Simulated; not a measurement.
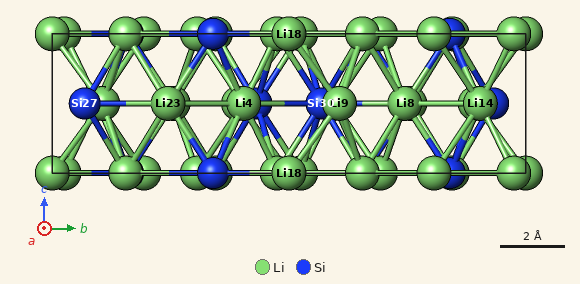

This is the input geometry for a relaxation of crystalline Li$_{13}$Si$_{4}$ (built on the database_55 type). Style: ball-and-stick. Shown: the cell of the calculation, along the a axis.

Case: structure listed in a database for this formula (Pbam, No. 55).

Method: DFT PBE, scalar-relativistic, plane waves, PAW.

Input file:
```yaml
crystal:
  lattice:
    - [7.90356186, 0.0, 0.0]
    - [0.0, 15.00943456, 0.0]
    - [0.0, 0.0, 4.41386677]
  atoms:
    - { symbol: Li, position: [0.76793958, 0.15521194, 0.0] }
    - { symbol: Li, position: [0.34708277, 0.52503682, 0.0] }
    - { symbol: Li, position: [0.15291723, 0.02503682, 0.0] }
    - { symbol: Li, position: [0.75730703, 0.40434278, 0.5] }
    - { symbol: Li, position: [0.23206042, 0.84478806, 0.0] }
    - { symbol: Li, position: [0.40627359, 0.6935714, 0.0] }
    - { symbol: Li, position: [0.90627359, 0.8064286, 0.0] }
    - { symbol: Li, position: [0.5915842, 0.74461689, 0.5] }
    - { symbol: Li, position: [0.90652597, 0.60672914, 0.5] }
    - { symbol: Li, position: [0.73206042, 0.65521194, 0.0] }
    - { symbol: Li, position: [0.24269297, 0.59565722, 0.5] }
    - { symbol: Li, position: [0.25730703, 0.09565722, 0.5] }
    - { symbol: Li, position: [0.09347403, 0.39327086, 0.5] }
    - { symbol: Li, position: [0.74269297, 0.90434278, 0.5] }
    - { symbol: Li, position: [0.0915842, 0.75538311, 0.5] }
    - { symbol: Li, position: [0.26793958, 0.34478806, 0.0] }
    - { symbol: Li, position: [0.4084158, 0.25538311, 0.5] }
    - { symbol: Li, position: [0.0, 0.5, 0.0] }
    - { symbol: Li, position: [0.09372641, 0.1935714, 0.0] }
    - { symbol: Li, position: [0.40652597, 0.89327086, 0.5] }
    - { symbol: Li, position: [0.65291723, 0.47496318, 0.0] }
    - { symbol: Li, position: [0.84708277, 0.97496318, 0.0] }
    - { symbol: Li, position: [0.9084158, 0.24461689, 0.5] }
    - { symbol: Li, position: [0.5, 0.0, 0.0] }
    - { symbol: Li, position: [0.59347403, 0.10672914, 0.5] }
    - { symbol: Li, position: [0.59372641, 0.3064286, 0.0] }
    - { symbol: Si, position: [0.92721748, 0.06868355, 0.5] }
    - { symbol: Si, position: [0.5838491, 0.83974371, 0.0] }
    - { symbol: Si, position: [0.4161509, 0.16025629, 0.0] }
    - { symbol: Si, position: [0.57278252, 0.56868355, 0.5] }
    - { symbol: Si, position: [0.0838491, 0.66025629, 0.0] }
    - { symbol: Si, position: [0.42721748, 0.43131645, 0.5] }
    - { symbol: Si, position: [0.07278252, 0.93131645, 0.5] }
    - { symbol: Si, position: [0.9161509, 0.33974371, 0.0] }
basis:
  ecutwfc: 420
kpoints:
  mp_grid: { grid: [6, 4, 8] }
hamiltonian:
  xc: pbe
scf:
  occupations: { method: gaussian, width: 0.1 }
output:
  forces: true
  stress: true
  eigenvalues: true
relax:
  adjacent_minimum: "off"
  f_tol: 0.01
  max_steps: 80
  cell: { stress_tol: 0.05 }
```

Launched with:
```bash
dft run input.yaml --threads 1 --pin off --max-ram 2560MiB --backend cpu --events-out ev --progress --plain --runs-dir out
```

**Predict the outcome.**

The energy falls by 0.2 meV per atom in 4 accepted moves (5 points after the start). The largest force component goes from 0.1 to 0.0089 eV/Å. Pressure: 0.21 GPa at the start and 0.00 GPa at the end. At 1 point the geometry stayed and the basis and grid were re-selected for the new cell (energy shift of less than 0.05 meV per atom at most each time). The largest moves relative to the cell, 0.040 Å, are those of 8 atoms (Li1, Li5, Li6, Li7 and others). Li10 goes along [−1 −1 0]. By element the largest moves are Li 0.040 Å, Si 0.010 Å. The volume changes by +0.6 %, with a 7.904 → 7.913 Å (+0.1 %), b 15.009 → 15.076 Å (+0.4 %), c 4.414 → 4.416 Å (+0.1 %). Among the contacts that change: Li10–Si28 3.007 → 3.051 Å, Li16–Li26 2.638 → 2.664 Å, Li10–Si30 2.853 → 2.831 Å, Li11–Si30 2.640 → 2.660 Å. The space group stays Pbam (No. 55). The run took 28 min on 1 thread of Arm Neoverse V1, on a shared host, peak memory 2.1 GiB.
